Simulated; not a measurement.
The input:

```
crystal:
  lattice:
    - [4.8891301338, 0.0, 0.0]
    - [-2.4445650669, 4.2341108983, 0.0]
    - [0.0, 0.0, 3.9040733936]
  atoms:
    - { symbol: Co, position: [0.166418912, 0.3328378239, 0.75] }
    - { symbol: Co, position: [0.6671621761, 0.833581088, 0.75] }
    - { symbol: Co, position: [0.166418912, 0.833581088, 0.75] }
    - { symbol: Co, position: [0.833581088, 0.6671621761, 0.25] }
    - { symbol: Co, position: [0.3328378239, 0.166418912, 0.25] }
    - { symbol: Co, position: [0.833581088, 0.166418912, 0.25] }
    - { symbol: Si, position: [0.6666666667, 0.3333333333, 0.75] }
    - { symbol: Si, position: [0.3333333333, 0.6666666667, 0.25] }
basis:
  ecutwfc: 420
kpoints:
  mp_grid: { grid: [12, 12, 10] }
  band_path:
    path:
      - [[0.0, 0.0, 0.0], [0.5, 0.0, 0.0], [0.33333333, 0.33333333, 0.0], [0.0, 0.0, 0.0], [0.0, 0.0, 0.5], [0.5, 0.0, 0.5], [0.33333333, 0.33333333, 0.5], [0.0, 0.0, 0.5]]
      - [[0.5, 0.0, 0.5], [0.5, 0.0, 0.0]]
      - [[0.33333333, 0.33333333, 0.5], [0.33333333, 0.33333333, 0.0]]
    npoints: 14
hamiltonian:
  xc: pbesol
scf:
  occupations: { method: gaussian, width: 0.1 }
  n_extra_bands: 20
output:
  forces: true
  stress: true
  eigenvalues: true
  populations: true
  dos: { projected: true, de: 0.02, nscf_kmesh: { grid: [18, 18, 15] } }
  bader: true
  write_density: true
  write_potential: true
  elf: true
  volumetric_format: npy
checkpoint:
  read: start.run
  write: ck
  compress: false
  write_wavefunctions: false
  write_every: 100000
```

Launched with:
```bash
dft run input.yaml --threads 2 --pin off --max-ram 5120MiB --backend cpu --events-out ev --progress --plain --runs-dir out
```

What does the calculation give for the electronic structure? The path is Γ–M–K–Γ–A–L–H–A|L–M|H–K.

A metal: bands cross the Fermi level along this path. The last band that the electron count would fill rises to 0.42 eV above the Fermi level at Γ, leaving holes there, and the next band dips to 0.17 eV below it between L and M, holding electrons: an overlap of 0.59 eV. At Γ the nearest levels lie 0.32 eV below and 0.42 eV above the Fermi level.

The run has no spin polarisation, so a magnetic state may lie lower.

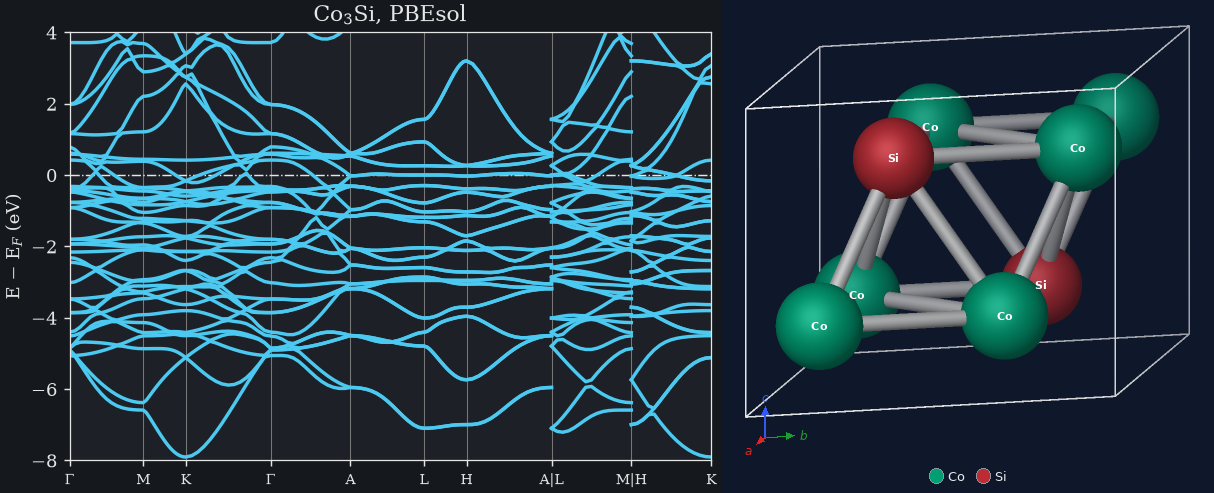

Band structure, beside the structure. Energies are counted from the Fermi level.

Cost: the PBEsol single point behind this (8 atoms in its input) took 2 min of wall time on 2 threads of Arm Neoverse V1, with a peak memory of 1.2 GiB. The host was shared, so the time is rough. The program was a development build.
